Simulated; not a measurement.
System: AlNi (space group Cmmm).

Computed with an electronic-structure code: all-electron LAPW DFT, collinear spins; energies at scaled volumes of the given cell, shape and fractions fixed, counted from the fit's minimum, third-order Birch-Murnaghan fit. All runs: collinear spin.

- k mesh: 10×10×9
- occupations: Fermi–Dirac
- smearing width: 0.05 eV
- potentials: all electron LAPW, scalar relativistic

What does the calculation give for the energy against volume, with one curve for each functional? The cases: r2SCAN; LDA.

The fitted equilibrium volumes, smallest first, are LDA 11.398, r2SCAN 11.791 Å³/atom. The fitted bulk moduli, smallest first, are r2SCAN 174.3, LDA 184.7 GPa.

r2SCAN:
| volume (Å³/atom) | energy (meV/atom) |
| --- | --- |
| 11.03 | 29.87 |
| 11.27 | 13.73 |
| 11.50 | 4.03 |
| 11.74 | 0.13 |
| 11.97 | 1.46 |
| 12.21 | 7.48 |
| 12.44 | 17.71 |

LDA:
| volume (Å³/atom) | energy (meV/atom) |
| --- | --- |
| 11.03 | 7.18 |
| 11.27 | 0.89 |
| 11.50 | 0.53 |
| 11.74 | 5.49 |
| 11.97 | 15.21 |
| 12.21 | 29.18 |
| 12.44 | 46.97 |

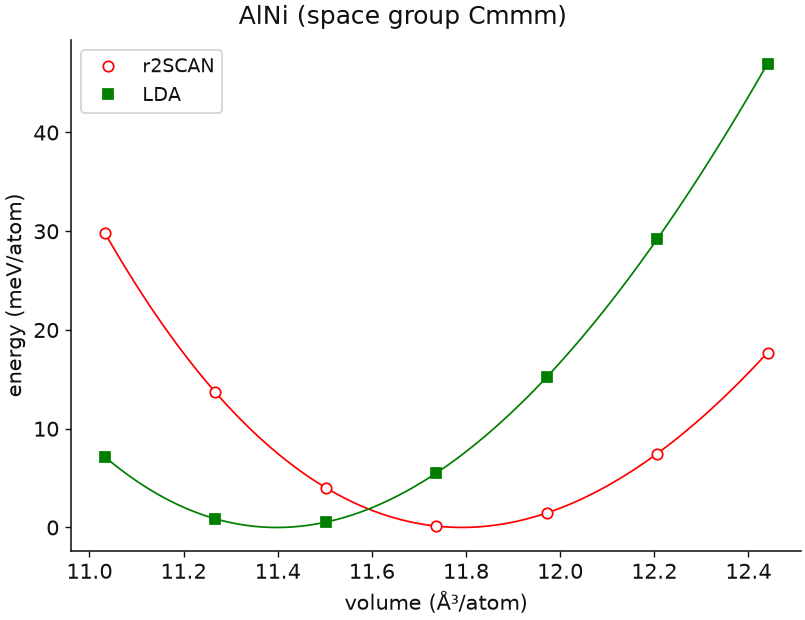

Keep in mind: the program warns: seeded moment not kept; the atomic fractions, and in a volume scan the shape, are frozen while scaling, which makes layered, chain and framework solids too stiff.

Wall times with 2 atoms in the input: LDA equation of state, 4.2 min; r2SCAN equation of state, 7.2 min. They ran on 2 threads of Intel Xeon Platinum 8175M (Skylake/Cascade Lake). This isn't a like-for-like benchmark. The hosts were shared, so the times are rough. The program was a development build.
